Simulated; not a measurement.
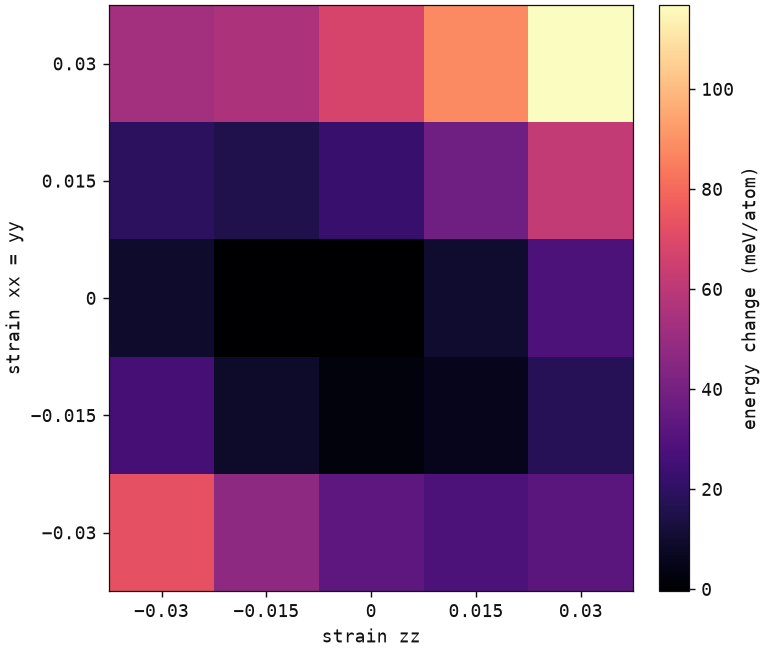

The figure shows the map of the energy change over strain zz and strain xx = yy.

How it was computed, with an electronic-structure code: biaxial strain in the xy plane and strain along z of a crystal, fractional coordinates fixed, by plane-wave density functional theory with PAW datasets, free energies less that of the undisturbed cell, pressure positive in compression. Level: PBEsol, no spin polarisation.

For which of these solids was it computed?
A. ZrOs, Pm-3m (No. 221), 17.4 Å³/atom
B. Ca, Fm-3m (No. 225), 43.6 Å³/atom
C. YRh, Pm-3m (No. 221), 19.8 Å³/atom

Answer. A, ZrOs: energy change from 0 meV/atom to 117 meV/atom. The others give: YRh, energy change from −2.64 meV/atom to 77.75 meV/atom; Ca, energy change from −11.44 meV/atom to 43.70 meV/atom.

For Ca, limits of the calculation: reference crystal is not relaxed.

For YRh, limits of the calculation: reference crystal is not relaxed.

For ZrOs, limits of the calculation: reference crystal is not relaxed.

Cost: 72 of the runs behind this (PBEsol single point) took 1.1 to 9.4 s of wall time each (median 6.2 s), on one thread of various Arm Neoverse and Intel Xeon processors. The hosts were shared with other jobs. The program was a development build.
